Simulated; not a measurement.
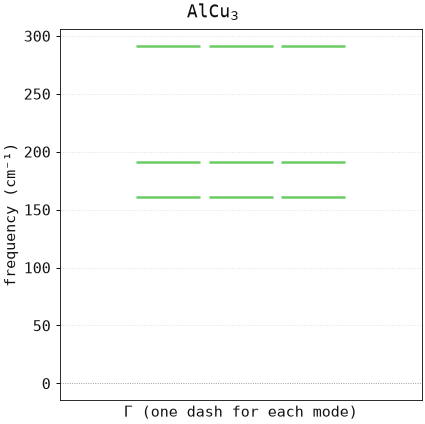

Calculation: harmonic phonon frequencies at the zone centre with atoms at rest in the given cell, without the long-range term of polar modes, the three translations left out, imaginary frequencies are negative; plane waves with PAW datasets, Γ-centred k mesh. Level: PBE, no spin polarisation.

wave cutoff 420 eV; k mesh 12×12×12; occupations Fermi–Dirac; smearing width 0.15 eV; pressure 3 GPa; phonon method linear response.

Starting cell:
```
Al Cu
1.0
     0.00000    2.90677    2.90677
     2.90677    0.00000    2.90677
     2.90677    2.90677    0.00000
Al Cu
1 3
Direct
  0.00000 0.00000 0.00000
  0.50000 0.50000 0.50000
  0.25000 0.25000 0.25000
  0.75000 0.75000 0.75000
```

Zone-centre optical phonon frequencies (the three acoustic modes are left out) for AlCu₃, space group Fm-3m (No. 225).

No frequency is imaginary, so the structure is stable to these displacements (zone-boundary modes weren't tested here). The highest mode lies at 291.1 cm⁻¹. The optical modes lie at 160.9 (×3), 191.0 (×3), 291.1 (×3) cm⁻¹.

Limits of the calculation: metal sensitive to the k mesh.

Input file:
```
crystal:
  lattice:
    - [0.0, 2.9067717022, 2.9067717022]
    - [2.9067717022, 0.0, 2.9067717022]
    - [2.9067717022, 2.9067717022, 0.0]
  atoms:
    - { symbol: Al, position: [0.0, 0.0, 0.0] }
    - { symbol: Cu, position: [0.5, 0.5, 0.5] }
    - { symbol: Cu, position: [0.25, 0.25, 0.25] }
    - { symbol: Cu, position: [0.75, 0.75, 0.75] }
basis:
  ecutwfc: 420
kpoints:
  mp_grid: { grid: [12, 12, 12] }
hamiltonian:
  xc: pbe
scf:
  occupations: { method: fermi_dirac, width: 0.15 }
output:
  eigenvalues: true
phonons:
  method: dfpt
  eigenvectors: true
```

Launched with:
```bash
dft run input.yaml --threads 1 --pin off --max-ram 3072MiB --backend cpu --events-out ev --progress --plain --runs-dir out
```

The PBE phonon run behind this needed 99 s (wall time) on one thread of Intel Xeon at 2.7 GHz, with a peak memory of 1.2 GiB. The host was shared, so the time is rough. The program was a development build.
